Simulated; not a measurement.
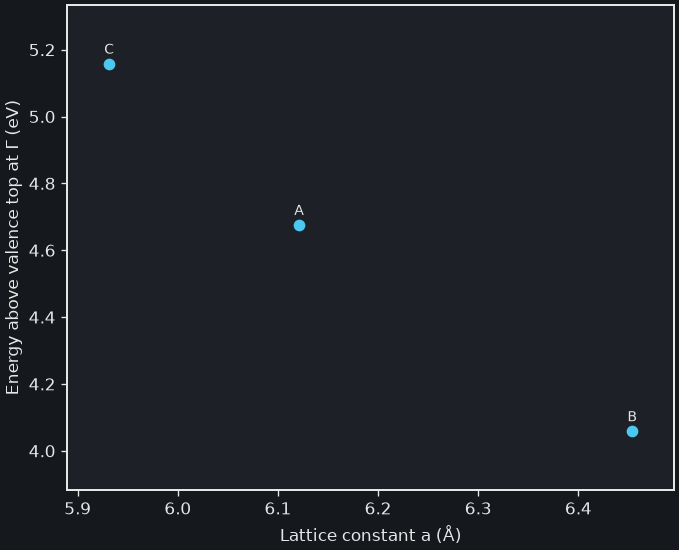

Lowest conduction level at Γ, counted from the valence-band top at L, for three rocksalt crystals against the lattice constant, each in its database cell. All by LAPW with PBEsol, without spin-orbit coupling, no moments; potentials: all-electron LAPW.

> Which letter is which compound? They are PbTe, PbS and PbSe.

A is PbSe; B is PbTe; C is PbS.

> How does the value at Γ change from S to Te?

PbS 5.16, PbSe 4.68 and PbTe 4.06 eV: it falls at each step to the heavier element.

```
compound  a (Å)    k mesh  Γ (eV)  smallest gap found (eV)
     PbS  5.931     8×8×8    5.16                     0.25
    PbSe  6.121     8×8×8    4.68                     0.20
    PbTe  6.454  10×10×10    4.06                     0.66
```

Spin-orbit coupling is left out, which matters for Pb, Te and Se. The cells aren't all at rest for this functional, so they lie at different pressures. In PbS, PbSe and PbTe the smallest gap lies off the points plotted.

Timing: 3 timed runs behind this (inputs of 2 atoms) took 10 to 25 s of wall time each, on one thread of various Arm Neoverse and Intel Xeon processors. The hosts were shared, and the program was a development build.
